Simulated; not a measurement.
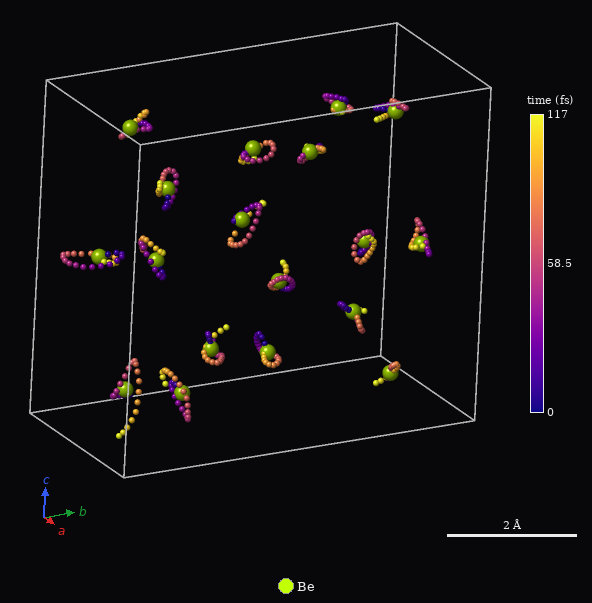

Molecular dynamics of an 18-atom cell of Be (set up in P6_3/mmc), 117 fs long. Dots mark each atom's position at evenly spaced times, coloured by time; spheres stand at the starting positions. Seen slightly off an axis in the simulation cell.

These are results of DFT PBE+D3(BJ), scalar-relativistic, plane waves, PAW, not measurements. Settings: plane-wave cutoff 420 eV; k-point mesh 3 × 3 × 3; Fermi-Dirac smearing 0.224 eV; volume 1.1 times that of the reference crystal; Langevin thermostat (NVT); set temperature 2600 K; time step 1.5 fs; friction 0.005 per fs.

> How do the atoms move?

In the second half of the run the atoms are, in the root-mean-square, this far from where they began (common drift taken out): Be 0.30 Å. The run lasts only 117 fs, too short to tell vibration from diffusion. Over the second half the temperature averages 1869 K (spread ±278 K). The potential energy in the second half lies on average 222 meV per atom above the first frame. The mean pressure there is −8.3 GPa.

Limits of the set-up: the k-point mesh is coarse for a cell with partly filled bands.

The run took of the order of 8 core-minutes on a shared host.
